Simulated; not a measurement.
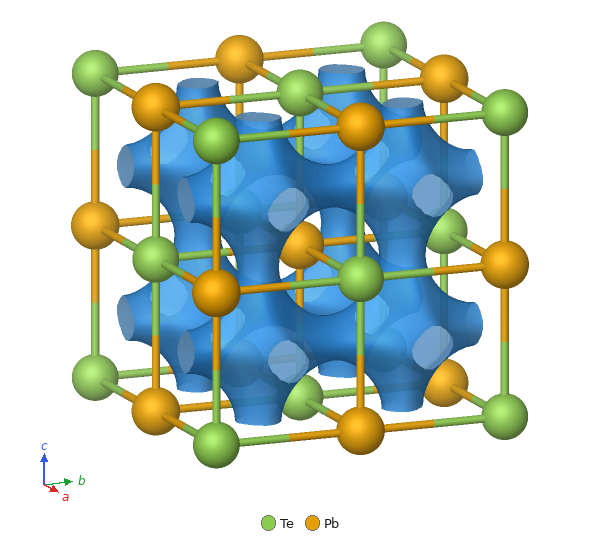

Crystal voids of TePb in space group Fm-3m: the blue surface encloses the regions where the procrystal electron density, the sum of the densities of spherically averaged neutral Hartree-Fock atoms, is below 0.01 e/bohr³ (1×1×1 cells, view slightly off an axis). No self-consistent density enters. Pale faces close the region where the drawn box cuts it. From Rb on the atoms have core potentials, so only their outer electrons count. The usual level for crystal voids is 0.002 e/bohr³; this crystal has almost no region below it, so a higher level is used, which marks the interstitial space of lowest density.

The cell is taken from the end point of a relaxation with the program, DFT PBE, scalar-relativistic, plane waves, PAW.

```
CELL_PARAMETERS angstrom
6.56961 0.00000 0.00000
0.00000 6.56961 0.00000
0.00000 0.00000 6.56961
ATOMIC_POSITIONS crystal
Te 0.00000 0.00000 0.00000
Pb 0.00000 0.00000 0.50000
Te 0.00000 0.50000 0.50000
Pb 0.00000 0.50000 0.00000
Te 0.50000 0.00000 0.50000
Pb 0.50000 0.00000 0.00000
Te 0.50000 0.50000 0.00000
Pb 0.50000 0.50000 0.50000
```

Q: What share of the cell is void by this measure?

A: The voids take about 27 % of the cell (75 Å³ of 283.5 Å³) and are bounded by about 180 Å² of surface per cell.

Q: Are the voids connected in the whole crystal?

A: Where they connect, they form a three-dimensional network.

Q: How low does the density fall, and where?

A: To about 0.004 e/bohr³ near 0.25, 0.25, 0.25 (fractional), 2.8 Å from the nearest nucleus.

Q: At what density do the voids first join through the crystal?

A: At about 0.0074 e/bohr³, as a three-dimensional network.

The PBE cell relaxation behind this (6 atoms in its input) needed 63 s of wall time on one thread of Intel Xeon 6975P-C (Granite Rapids), with a peak memory of 1 GiB. Command: `dft run input.yaml --threads 1 --pin off --max-ram 2560MiB --backend cpu --events-out ev --progress --plain --runs-dir out`. The host was shared, and the program was a development build.
